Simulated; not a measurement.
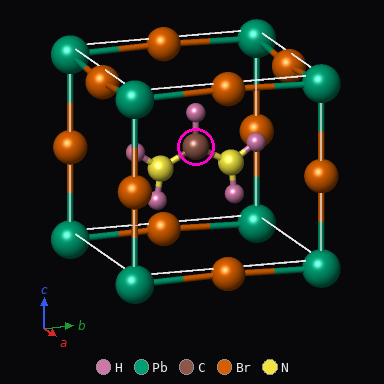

Crystal structure, ball-and-stick style, seen slightly off an axis. One conventional unit cell is framed, with atoms on its boundary repeated.

Edges and angles: a = 6.01 Å, b = 6.12 Å, c = 5.90 Å, α = 90.00°, β = 90.00°, γ = 90.00°.

Connected in the drawing: Br–Pb up to 3.46 Å, C–H up to 1.37 Å, C–N up to 1.71 Å, H–N up to 1.32 Å (cut-off distances).

Q: What is the chemical formula?

A: H$_{5}$PbCBr$_{3}$N$_{2}$. The cell holds 5 H, 1 Pb, 1 C, 3 Br, 2 N, counting shared atoms by their share.

Q: Give the element and the coordination of the marked atom.

A: It is the only carbon atom in the cell, bonded to two N and one H in a distorted trigonal planar arrangement (about 1.3 Å to N, 1.1 Å to H).

Q: State the space group and its number.

A: Pmm2 (No. 25).

Origin of the cell: a structure listed in the Materials Project. A relaxation with DFT, r2SCAN+rVV10, plane waves, PAW gave the geometry drawn.

The r2SCAN+rVV10 relaxation behind this (12 atoms in its input) took 63 s of wall time on one NVIDIA H100 GPU, with 2 threads of AMD EPYC 7R13 (Zen 3). The host was shared with other jobs. The program was a development build.
